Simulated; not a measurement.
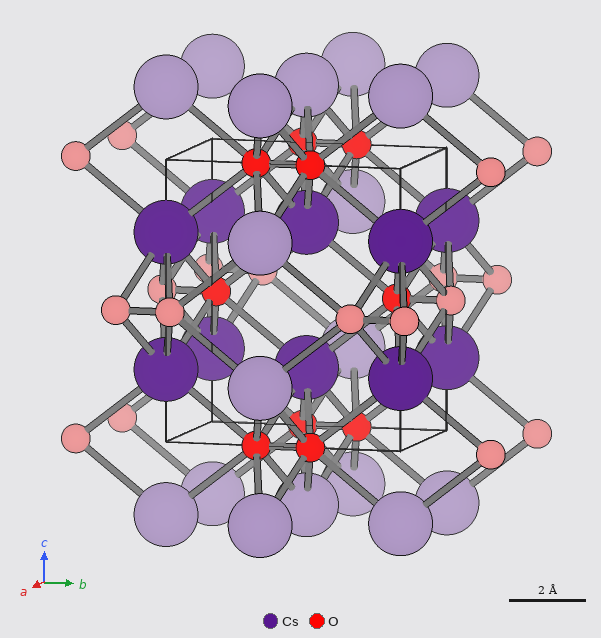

The image is a ball-and-stick drawing of a crystal, viewed slightly off an axis. The frame is the conventional unit cell; atoms at its boundary are shown with their periodic copies. Bonds that leave the box are completed with the atoms at their other ends, in fainter colours.

CsO, space group Immm (No. 71), a = 4.32 Å, b = 6.44 Å, c = 7.51 Å, α = 90.00°, β = 90.00°, γ = 90.00°.

Electronic-structure method: DFT PBEsol, scalar-relativistic, plane waves, PAW. Parameters: a cutoff energy of 420 eV, k-points about 0.18 Å⁻¹ apart, Gaussian smearing of 0.05 eV, no spin polarisation.

> Classify it as metallic or gapped, with the value.

A semiconductor at this level, with a gap of 1.66 eV on the k-mesh (the true edges may lie between mesh points, so the gap can be somewhat smaller).

> Would the cell expand or shrink if it could?

The computed pressure is -0.7 GPa (stretched: it would shrink).

The structure was taken from a structure as deposited in the Crystallography Open Database. Earlier steps of the study, as a rule a relaxation of our own, may have changed the cell and positions, so they can lie some per cent off the listed ones. It was run through an electronic-structure code as a DFT input.

Time and hardware: the PBEsol single point behind this (4 atoms in its input) took 5.7 min on 4 threads of Arm Neoverse V2, with a peak memory of 1.8 GiB. The command was `dft run input.yaml --threads 4 --pin off --max-ram 9216MiB --backend cpu --events-out ev --progress --plain --runs-dir out`. The host was shared, so the time is rough. The program was a development build.
